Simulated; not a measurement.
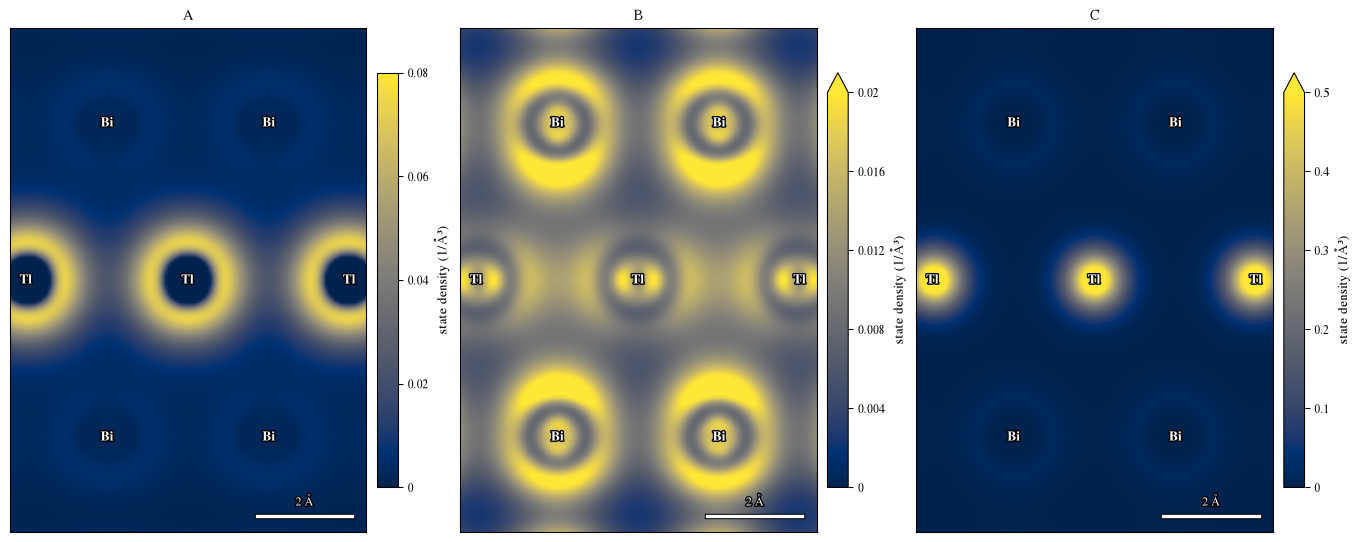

TlBi₂: densities of the states in three energy windows, on the (110) plane of the conventional cell.

Space group P6/mmm. Spin-orbit coupling, left out here, splits and shifts the levels of such heavy elements, by tenths of an eV up to several eV. The cell comes from a database of computed structures, not from a measurement.

The calculation used an electronic-structure code, DFT PBE, scalar-relativistic, plane waves, PAW.

Core electrons are frozen (PAW), so the fields are smoothed inside the atomic spheres.

```
Tl Bi
1.0
     5.70866    0.00000    0.00000
    -2.85433    4.94385    0.00000
     0.00000    0.00000    3.39376
Tl Bi
1 2
Cartesian
  0.0000 0.0000 0.0000
  2.8544 1.6479 1.6969
  0.0000 3.2959 1.6969
```

Match the panels to the energy ranges (zero at the Fermi level): −12.8 to −8.3 eV, −7.7 to −4.7 eV and 0.0 to +1.2 eV.

Panel A: −7.7 to −4.7 eV, a separate group of bands, mainly Tl 6s (65 %) and Bi 6p (20 %).
Panel B: 0.0 to +1.2 eV, the empty states just over the Fermi level, mainly Bi 6p (70 %) and Tl 6p (25 %).
Panel C: −12.8 to −8.3 eV, a separate group of bands, mainly Tl 5d (70 %) and Bi 6s (25 %).
The characters are Löwdin shares on a minimal set of atomic orbitals. At the bottom of an sp band the diffuse p orbitals of such a set take a share of s-like charge between the atoms, so the p share there is overstated.

Cost: of two timed runs behind this (inputs of 3 atoms), the shorter took 18 s of wall time and the longer 36 s, on one thread of Arm Neoverse N1. Launch command: `dft run input.yaml --threads 1 --pin off --max-ram 2560MiB --backend cpu --events-out ev --progress --plain --runs-dir out`. The hosts were shared with other jobs. The program was a development build.
